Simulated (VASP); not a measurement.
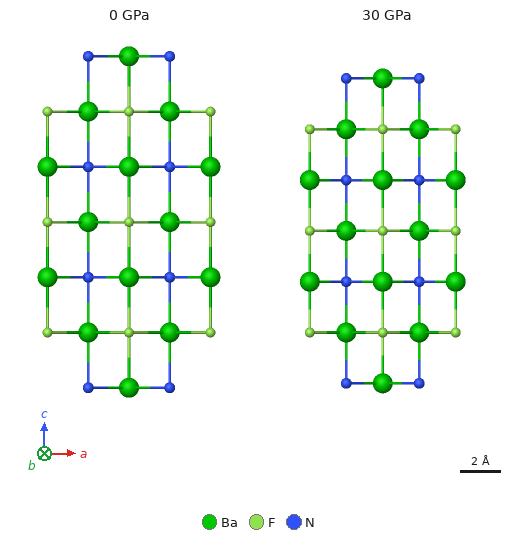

A crystal of Ba₂NF (set up in P4/mmm), relaxed (cell and atoms) at several target pressures. The picture shows the first and the last member. Style: ball-and-stick. Shown: the cell of the calculation, repeated 1 × 1 × 2 with one cell outlined, along the b axis.

Computed with VASP 6.6.1: PBE, VASP PAW PBE potentials, recommended. Set-up: plane-wave cutoff 600 eV; k-point mesh 5 × 5 × 4; occupations fermi-dirac; smearing width 0.05 eV; no spin polarisation.

```tsv
pressure (GPa)	volume (Å³/atom)	a (Å)	c (Å)
0	23.643	4.116	5.582
2	22.757	4.055	5.536
5	21.677	3.979	5.476
10	20.372	3.889	5.388
20	?	?	?
30	17.441	3.686	5.135
```

Estimate the missing row from the others, and compare with the calculation.

Answer. Murnaghan's form V = V₀(1 + B′P/B₀)^(−1/B′), with V₀ = 23.643 Å³ from the row at zero pressure, fits the other rows with B₀ = 47.8 GPa and B′ = 4.30 (largest miss 0.010 Å³). At 20 GPa it gives 23.643 × (1 + 4.30 × 20/47.8)^(−1/4.30) = 18.610 Å³ per atom. The calculation gives 18.637 Å³/atom (a = 3.770 Å, c = 5.245 Å). The estimate is 0.027 Å³/atom too low. From the first member to the last: Ba–F 2.911 → 2.606 Å, Ba–N 2.911 → 2.606 Å, Ba–N 2.791 → 2.568 Å.

The whole series:

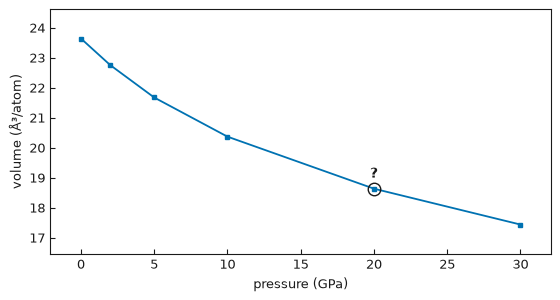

Time and hardware: 6 timed runs behind this (PBE cell relaxation; inputs of 4 atoms) took 46 s to 3 min of wall time each (median 1.8 min), on one MPI rank of Intel Xeon 6975P-C (Granite Rapids). Launch command: `mpirun -np 1 vasp_std > vasp.out`. The hosts were shared, so the times are rough.
